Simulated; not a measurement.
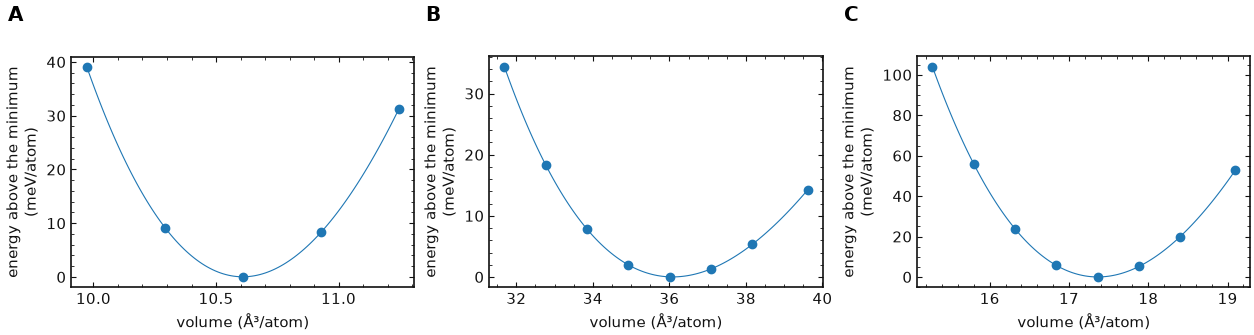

Each panel shows the energy above the minimum against volume for one of these solids: IrO₂, P4_2/mnm (No. 136); KBr, Fm-3m (No. 225); Ti, Fm-3m (No. 225).

How it was computed, with an electronic-structure code: third-order Birch-Murnaghan fit to density functional energies at scaled volumes of the given relaxed cell, shape and atoms relaxed at each volume (as far as symmetry leaves them free); energies count from the fitted minimum; plane waves with PAW datasets, Γ-centred k mesh. Level: r2SCAN, no spin polarisation.

> Which panel belongs to which solid?

A is IrO₂ (energy above the minimum from 0.0 meV/atom to 39.0 meV/atom, V0 10.61 Å³/atom, B0 292 GPa); B is KBr (energy above the minimum from 0.0 meV/atom to 34.4 meV/atom, V0 36.09 Å³/atom, B0 15.9 GPa); C is Ti (energy above the minimum from 0.0 meV/atom to 104.0 meV/atom, V0 17.36 Å³/atom, B0 112 GPa).

For IrO₂, limits of the calculation: no spin polarisation, a magnetic state may lie lower.

Time and hardware: 21 of the runs behind this took 3.1 to 85 s of wall time each (median 5.1 s), on 1 to 2 threads of various Arm Neoverse and Intel Xeon processors. The hosts were shared, and the program was a development build.
